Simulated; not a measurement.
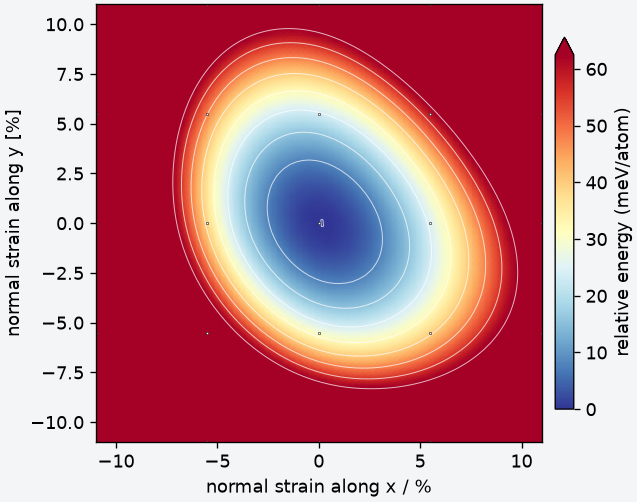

Cu (Cmcm, No. 63; 2 atoms in the cell). The energy is mapped over two homogeneous strains (x along [1 0 0], y along [0 1 0], z along [0 0 1] of the conventional cell). First axis: normal strain along x. Second axis: normal strain along y. Nothing is relaxed (fractional coordinates fixed). Grid: 5 × 5 points. All energies are given in meV/atom relative to the lowest grid point. These are results of an electronic-structure code, DFT PBE, scalar-relativistic, plane waves, PAW, not measurements. Settings: cutoff 520 eV, k-mesh 18×18×18, gaussian smearing 0.15 eV, no spin polarisation.

The picture shows a smooth colour map with a few white contour lines, dots at the grid points, one colour for all values above the top of the scale. Between grid points the surface is interpolated.

> Where is the minimum, and how stiff is the crystal against these two strains (in GPa)?

The interpolated minimum is at 0.0 % and 0.0 %. Divided by the cell volume of 25.1 Å³, the second derivatives of the energy there are about 250 GPa along the first strain and 220 GPa along the second, with a cross term of about 62 GPa (clamped ions). Round the minimum the valley is somewhat tilted: raising normal strain along x shifts the best value of normal strain along y downwards (coupling k₁₂/√(k₁₁k₂₂) about 0.3).

PAW datasets: the set soft_1.

Cost: the run behind this (2 atoms in its input) needed 9.2 min on 2 threads of Arm Neoverse V1. Command: `dft run input.yaml --threads 2 --pin off --max-ram 4096MiB --backend cpu --events-out ev --progress --plain --runs-dir out`. The host was shared, so the time is rough. The program was a development build.
